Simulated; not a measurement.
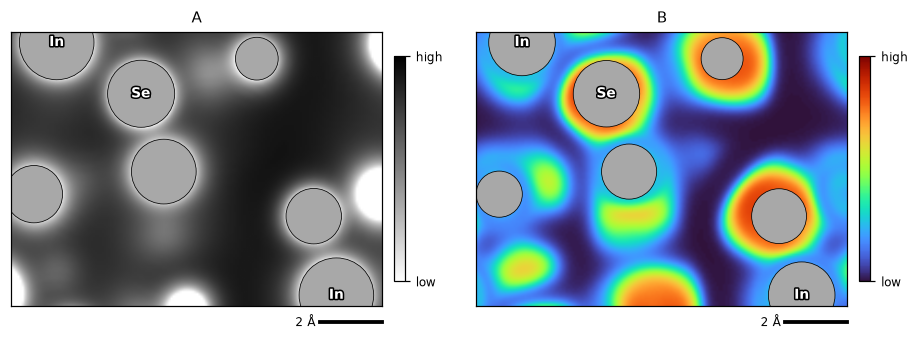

InSe: 2 fields on the (11̄0) plane of the conventional cell, with unlabelled colour scales. Grey discs cover the atomic cores.

Space group P-1; a point of a scan over the structure, not its minimum; not relaxed (largest force 1.6 eV/Å); computed pressure about 2 GPa in this cell; PAW files of the earlier set (soft_1).

Method: DFT PBE, scalar-relativistic, plane waves, PAW.

Q: The panels show electron localisation function and electrostatic potential energy of an electron in some order. Assign them.

A: Panel A: electrostatic potential energy of an electron (low next to the atoms, rising into the space between them). Panel B: electron localisation function.

Timing: the PBE single point behind this (8 atoms in its input) took 44 s (wall time) on 4 threads of Intel Xeon 6975P-C (Granite Rapids), with a peak memory of 2.8 GiB. The host was shared, and the program was a development build.
